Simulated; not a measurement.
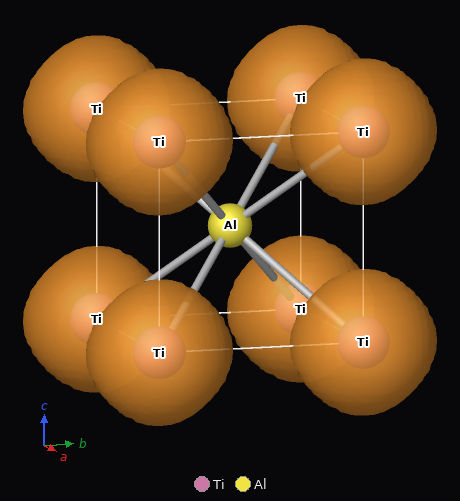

The picture shows: TiAl. Isosurface of the valence electron density at 0.3 e/Å³ (orange), seen slightly off an axis. Sticks mark near contacts.

Space group Pm-3m; a cell that goes back to a database of computed crystals (as listed there, or changed since), not necessarily the ambient phase.

The calculation used Kohn-Sham DFT of a periodic cell, PBE, built-in PAW.

The calculation's input:

```
crystal:
  lattice:
    - [3.179064, 0.0, 0.0]
    - [0.0, 3.179064, 0.0]
    - [0.0, 0.0, 3.179064]
  atoms:
    - { symbol: Ti, position: [0.0, 0.0, 0.0] }
    - { symbol: Al, position: [0.5, 0.5, 0.5] }
hamiltonian:
  xc: pbe
  pseudopotentials: { kind: paw }
kpoints:
  mp_grid: { grid: [8, 8, 8] }
scf:
  occupations: { method: fermi_dirac, width: 0.05 }
output:
  forces: true
  stress: true
  eigenvalues: true
  write_density: true
  write_potential: true
  elf: true
  volumetric_format: npy
```

Command:

```sh
dft run input.yaml --threads 1 --pin off --max-ram 2560MiB --backend cpu --events-out ev --progress --plain --runs-dir out
```

Below, planes, directions and counts refer to the conventional cell (a = 3.18 Å, b = 3.18 Å, c = 3.18 Å, α = 90.00°, β = 90.00°, γ = 90.00°).

### How is the density connected at this value?

At this value the density breaks into separate islands; it holds about 65 % of the electrons treated as valence (semicore included). It bridges none of the near contacts. It is pinched off along the shortest Ti–Al (2.75 Å) contacts. On the grid the lowest density along these lines, outside the cores, is 0.2 e/Å³ (Ti–Al, 2.75 Å).

Run time: a run of the PBE single point behind this (2 atoms in its input) needed 0.99 s of wall time on one thread of Intel Xeon at 2.3 GHz, with a peak memory of 0.32 GiB. The host was shared with other jobs. The program was a development build.
